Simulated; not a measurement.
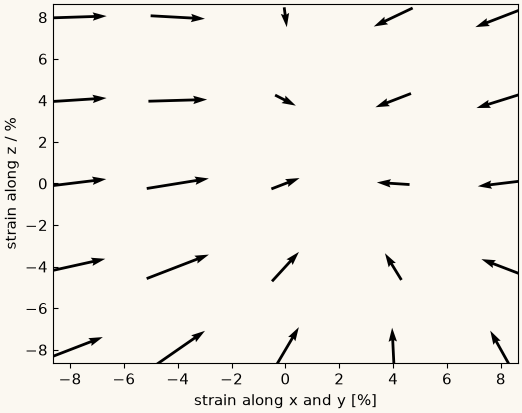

TaN (Fm-3m, No. 225; 2 atoms in the cell). 
- The cell is strained homogeneously, by one strain along x and y and another along z, with fractional coordinates fixed (x, y and z along the cube axes).
- Coordinates scanned: (1) strain along x and y; (2) strain along z.
- The scan uses a 5 × 5 grid.
- The reference cell is the one listed in the database, not relaxed at this level.
- Method: DFT PBE, scalar-relativistic, plane waves, PAW. Settings: cutoff 420 eV, k-mesh 18×18×18, gaussian smearing 0.15 eV, no spin polarisation.

Drawn: arrows along the force (downhill), their lengths compressed.

Question: The arrows alone are given. Where is the energy lowest?

Answer: The arrows converge at about strain along x and y = 1 %, strain along z = 1 % (read from the interpolated surface).

The energy map of the same scan:

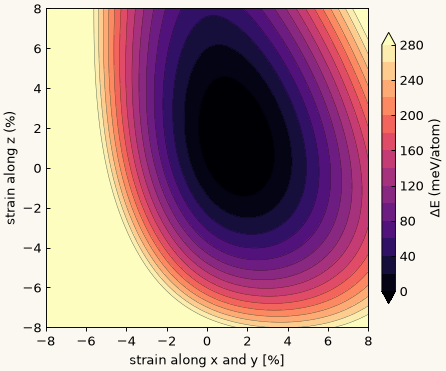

Energies are in meV/atom, from the lowest grid point; between grid points the surface is interpolated.
